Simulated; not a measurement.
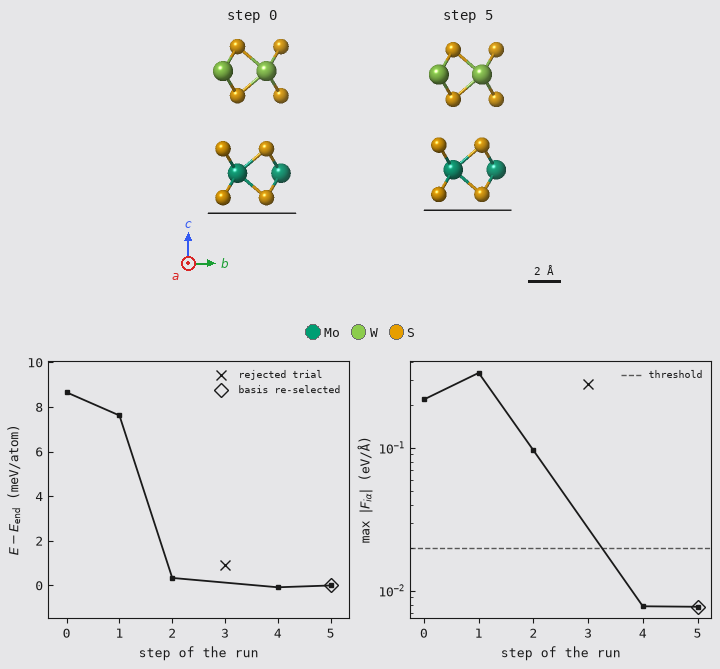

First and last geometry of a relaxation of crystalline MoWS4 (set up in P3m1), with the history of the run. Style: ball-and-stick. Shown: the 3 × 2 repeat of the cell, outlined in the plane, without the vacuum, along the a axis.

Method: DFT PBE+D3(BJ), scalar-relativistic, plane waves, PAW. (plane-wave cutoff 420 eV; k-point mesh 12 × 12 × 1; occupations gaussian; smearing width 0.02 eV; no spin polarisation; cell and atoms relaxed; force threshold 0.02 eV/Å; at most 70 steps)

Question: What do the curves and the structures tell?

Answer: It converged. Over 3 accepted moves (5 points after the start) the energy falls by 8.7 meV per atom. The largest force component goes from 0.22 to 0.0077 eV/Å. The line search rejected the trial step at point 3 of the run. The SCF was repeated once at an unchanged geometry on a basis and grid sized afresh for the cell, which shifted the energy by 0.1 meV per atom at most. The largest moves relative to the cell and the layer's centre, 0.23 Å, are those of S atoms. Largest moves by element: S 0.23 Å, W 0.22 Å, Mo 0.22 Å. In the plane the drawn cell goes a 9.555 → 9.466 Å (−0.9 %), b 6.370 → 6.311 Å (−0.9 %). Near-neighbour distances that change, for instance: W–W 3.185 → 3.155 Å, Mo–S 2.405 → 2.401 Å. The space group stays P3m1 (No. 156). The run took 38 s on 2 threads of Intel(R) Xeon(R) CPU @ 2.60GHz (Ice Lake), on a shared host, peak memory 0.53 GiB.
